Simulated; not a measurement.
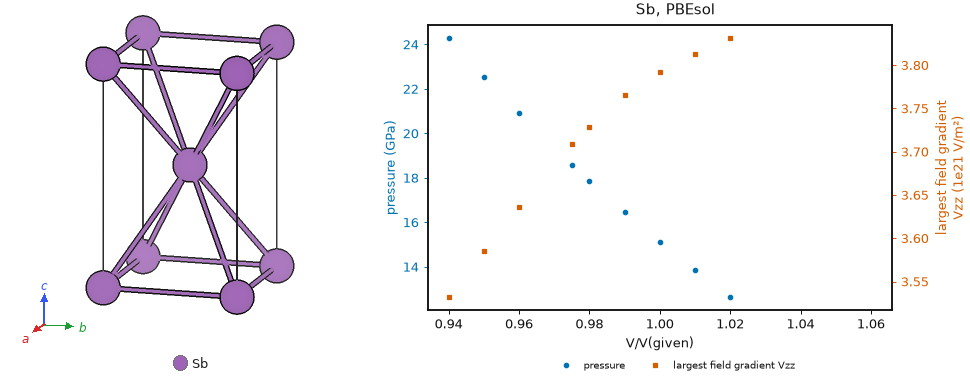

The picture above shows the pressure and largest field gradient Vzz against V/V(given) for Sb, space group I4/mmm (No. 139). The conventional cell is drawn beside the plot.

Cell as given: a = 3.268 Å, b = 3.268 Å, c = 3.268 Å, α = 125.16°, β = 125.16°, γ = 81.27°; 1 atom.

Computed with an electronic-structure code: periodic Kohn-Sham DFT of a crystal at fixed atoms, scaled to the stated factor times the given cell; pressure positive in compression. Level: PBEsol.

```csv
setting,value
method,frozen-core PAW
relativity,scalar
k mesh,19×19×19
occupations,Fermi–Dirac
smearing width,0.05 eV
wave cutoff,420 eV
PAW set,soft_2
```

V(given) is 22.47 Å³/atom.

The points at V/V(given) 1.025, 1.040, 1.050 and 1.060 are left out of the plot. What values does the calculation give there?

| V/V(given) | pressure (GPa) | largest field gradient Vzz (1e21 V/m²) |
| --- | --- | --- |
| 1.025 | 12.1 | 3.839 |
| 1.040 | 10.4 | 3.866 |
| 1.050 | 9.4 | 3.888 |
| 1.060 | 8.4 | 3.913 |

Note: PAW files made with PBE; field gradient without spin-orbit coupling on heavy atoms; no gap: field gradients move with the k mesh; no spin-orbit coupling on heavy atoms; the volumes run don't bracket the minimum of the energy, so any equilibrium value is extrapolated; the atomic fractions, and in a volume scan the shape, are frozen while scaling, which makes layered, chain and framework solids too stiff.

Timing: 11 timed runs behind this needed 8.5 to 17 s of wall time each (median 9.7 s), on one thread of Arm Neoverse V2. Launch command: `dft run input.yaml --threads 1 --pin off --max-ram 3072MiB --backend cpu --events-out ev --progress --plain --runs-dir out`. The hosts were shared, and the program was a development build.
